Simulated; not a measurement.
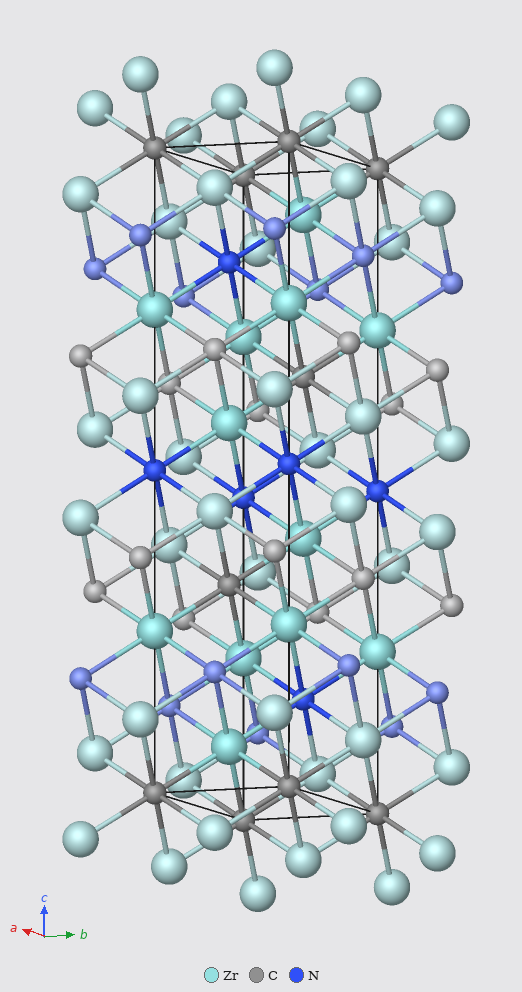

We look at a ball-and-stick model of the crystal from a general direction. The conventional unit cell is outlined; an atom on or near a face, edge or corner is repeated at each equivalent position. Every bond is drawn to its end, so some atoms lie outside the box, in fainter colours.

Counted as bonded: C–Zr up to 2.92 Å, N–Zr up to 2.94 Å (cut-off distances).

Work out the formula from the picture.

Zr2CN. The cell holds 6 Zr, 3 C, 3 N, counting shared atoms by their share.

Determine the space group.

R-3m (No. 166), with Zr on 6c, C on 3a and N on 3b.

What kind of network do the bonds form?

The bonds build a three-dimensional framework.

The model was built from a structure listed in the Materials Project. Relaxation method: DFT PBE, scalar-relativistic, plane waves, PAW.

Run time: the PBE cell relaxation behind this (4 atoms in its input) needed 4 min on one thread of AMD EPYC 7R43 (Zen 3). The host was shared, so the time is rough. The program was a development build.
